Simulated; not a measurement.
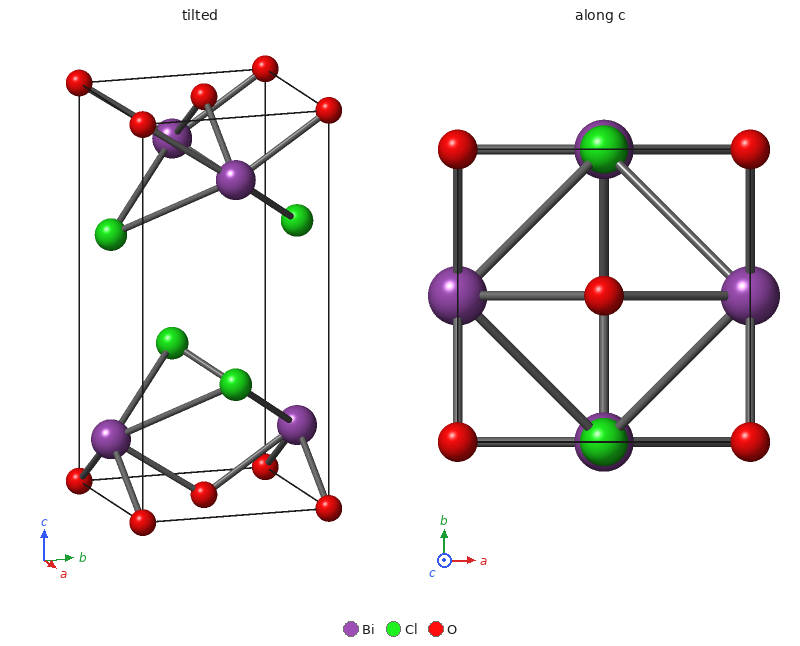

A ball-and-stick rendering, viewed slightly off an axis and along the c axis. The lines enclose the conventional unit cell; boundary atoms appear with their images.

What is the formula unit?

Answer. BiClO. The cell holds 2 Bi, 2 Cl, 2 O, counting shared atoms by their share.

What kind of lattice is this?

Answer. Primitive tetragonal.

Determine the space group.

Answer. P4/nmm (No. 129), with Bi on 2c, Cl on 2c and O on 2a.

Structure type?

Answer. PbFCl type.

How far does the bonding extend?

Answer. The bonds build BiClO layers parallel to (001).

The structure was taken from a structure listed in the Materials Project. What is shown is the relaxed result from the program, DFT PBE, scalar-relativistic, plane waves, PAW.

Cost: the PBE cell relaxation behind this (6 atoms in its input) took 2.4 s of wall time on 8 threads of Arm Neoverse V2, with a peak memory of 0.6 GiB. The host was shared, so the time is rough. The program was a development build.
